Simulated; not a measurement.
**Energy of GaSb along a strain of the cell**

System: GaSb (I-4m2, 2 atoms in the cell).
Method: DFT PBE, scalar-relativistic, plane waves, PAW, no spin polarisation.

The 6 runs differ only in the geometry, by a strain of the cell at fixed fractional positions. Against run 3, the strain is εxx = η and εyy = η. The structure derives from a Materials Project entry.

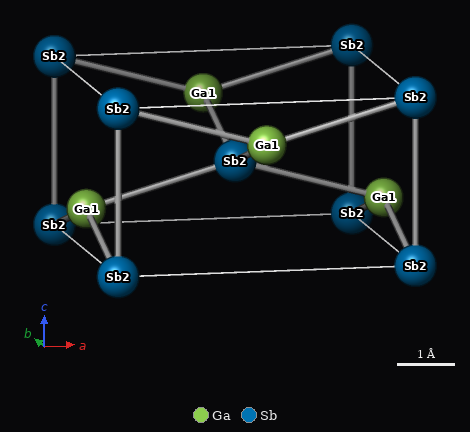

Figure 1. The structure of run 3 (ball-and-stick view of the cell 2 times as large as that of the calculation, set on its symmetry axes, seen slightly off an axis; atoms are numbered from 1 in the order of the input).

**Input of run 3**
```yaml
crystal:
  lattice:
    - [-2.7012, 2.7012, 1.51785]
    - [2.7012, -2.7012, 1.51785]
    - [2.7012, 2.7012, -1.51785]
  atoms:
    - { symbol: Ga, position: [0.25, 0.75, 0.5] }
    - { symbol: Sb, position: [0.0, 0.0, 0.0] }
basis:
  ecutwfc: 420
kpoints:
  mp_grid: { grid: [16, 16, 16] }
hamiltonian:
  xc: pbe
scf:
  occupations: { method: gaussian, width: 0.15 }
output:
  forces: true
  stress: true
  eigenvalues: true
```

Command:
```bash
dft run input.yaml --threads 1 --pin off --max-ram 2048MiB --backend cpu --events-out ev --progress --plain --runs-dir out
```

Run 4 differs from it as follows:
```diff
-    - [-2.7012, 2.7012, 1.51785]
-    - [2.7012, -2.7012, 1.51785]
-    - [2.7012, 2.7012, -1.51785]
+    - [-2.7657340133, 2.7657340133, 1.51785]
+    - [2.7657340133, -2.7657340133, 1.51785]
+    - [2.7657340133, 2.7657340133, -1.51785]
```

**Results, with one run withheld**

| run | strain parameter η (%) | free energy per atom, from the lowest run given (meV) | pressure (GPa) |
| --- | --- | --- | --- |
| 1 | −4.7775 | 140.27 | 15.22 |
| 2 | −2.3897 | 54.70 | 9.74 |
| 3 | 0.0000 | 4.78 | 5.53 |
| 4 | 2.3891 | ? | ? |
| 5 | 7.1672 | 0.00 | −2.12 |
| 6 | 9.5569 | 31.62 | −3.53 |

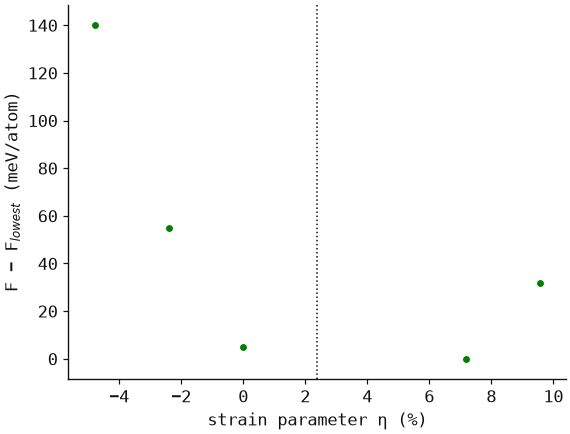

Figure 2. Free energy per atom of the runs given; the dotted line marks run 4.

Fit the runs given and predict run 4.

A cubic polynomial in the coordinate, fitted to the 5 runs given, misses them by at most 0.69 meV per atom. With x = η − 1.9114, it reads F = −16.05 − 6.311 x + 2.1224 x² − 0.06322 x³ (meV per atom). At run 4 it gives −18.59 meV per atom, and the run itself gives −17.15. The fit has its minimum at η = 3.5127 %.

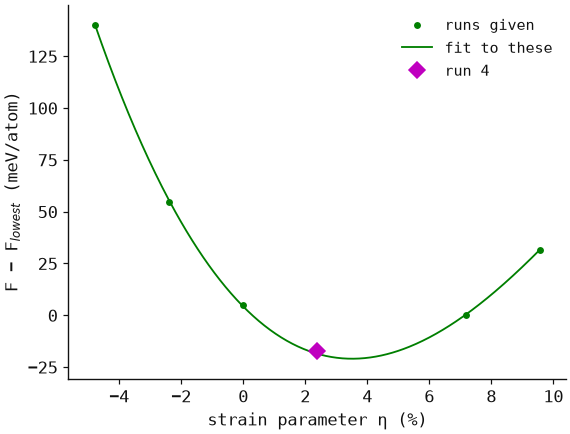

Figure 3. The fit and the withheld run.

**Output, shortened to warnings, some set-up lines, iterations and results (run 4)**
```
Basis set: ecut = 420 eV, 893 PW (Γ), exchange–correlation on 60×60×60 points (8 copies of the dense FFT grid, shifted against one another)
Symmetry: 8 space group operations
k-points: 349 of 4096 (time reversal used)
Initial density: superposition of atomic densities (neutral atoms: chi_scale 0, normalization atom), corrected by the library's trained network
[...]
SCF iter   1: F=—  HF=-10267.433110 eV  |F-HF|=—  |Δ(HF+E_count)|=         —  Δρ=1.39e-3  dr2=7.80e-4  ethr=1.77e-3  ⟨swp⟩=5.2  Hψ=29930  notcnv=0
SCF iter   2: F=—  HF=-10267.432214 eV  |F-HF|=—  |Δ(HF+E_count)|=   8.96e-4  Δρ=8.94e-4  dr2=3.98e-4  ethr=2.79e-6  ⟨swp⟩=2.0  Hψ=12680  notcnv=0
SCF iter   3: F=—  HF=-10267.432248 eV  |F-HF|=—  |Δ(HF+E_count)|=   3.38e-5  Δρ=4.40e-4  dr2=4.66e-5  ethr=1.42e-6  ⟨swp⟩=2.0  Hψ=11145  notcnv=0
SCF iter   4: F=—  HF=-10267.432215 eV  |F-HF|=—  |Δ(HF+E_count)|=   3.36e-5  Δρ=2.02e-4  dr2=1.04e-5  ethr=1.66e-7  ⟨swp⟩=2.5  Hψ=10742  notcnv=0
SCF iter   5: F=—  HF=-10267.432209 eV  |F-HF|=—  |Δ(HF+E_count)|=   5.78e-6  Δρ=1.17e-4  dr2=3.16e-6  ethr=3.72e-8  ⟨swp⟩=2.0  Hψ=10306  notcnv=0
SCF iter   6: F=-10267.432207 eV  HF=-10267.432207 eV  |F-HF|=2.57e-8  |Δ(HF+E_count)|=   1.86e-6  Δρ=1.49e-5  dr2=8.29e-8  ethr=3.57e-10  ⟨swp⟩=4.4  Hψ=29991  notcnv=0
SCF 1 converged in 6 iterations: F = -10267.432207 eV  dr2 = 8.29e-8
SCF converged after 6 iterations
Free energy (F): -10267.432207 eV
Harris-Foulkes:  -10267.432207 eV  (|F-HF|=2.57e-8)
Internal energy: -10267.423259 eV  (E = F + TS)
E sigma→0 (E₀):  -10267.427733 eV
Entropy (-TS):   -0.008948 eV (-4.474 meV/atom)
Fermi energy:    10.531437 eV
--- Per-component energies (eV) ---
  E_band       = -184.040042
  E_kinetic    = 322.298925
  E_local      = -3304.223900  (includes V_loc(G=0)·N_el)
  E_nonlocal   = 785.200481
  E_hartree    = 1534.619862
  E_xc         = -207.988070
  E_vxc        = -154.690392  (∫ρ·V_xc dr)
  E_paw        = -6561.927139  (= ΣΔE_a)
  E_vpaw       = -901.869254  (= ΣTr[D̂ρ^β])
  E_aug_tail   = -0.000102  (compensation charges beyond the density's cutoff)
  E_ewald      = -2835.403315
  E_smearing   = -0.008948  (= −TS)
  E_closure    = -0.000000  (closes the sum)
  Σ components = -10267.432207   (vs F -10267.432207, Δ=0.00e0)
--- Forces (eV/Å), atoms counted from 1 ---
  atom   1  Ga     0.00000000     0.00000000     0.00000000
  atom   2  Sb    -0.00000000     0.00000000     0.00000000
  max |Σ_I F_I| component: 5.55e-17 eV/Å
--- Stress (GPa, compression-positive) ---
        1.505437       0.000000       0.000000
        0.000000       1.505437       0.000000
        0.000000       0.000000       3.826327
  P = ⅓ Tr σ = 2.2791 GPa (22.791 kbar)
```

Timing: 6 timed runs behind this (PBE single point; inputs of 2 atoms) took 7.5 to 10 s of wall time each (median 7.9 s), on one thread of AMD EPYC 9R45 (Zen 5). The hosts were shared with other jobs. The program was a development build.
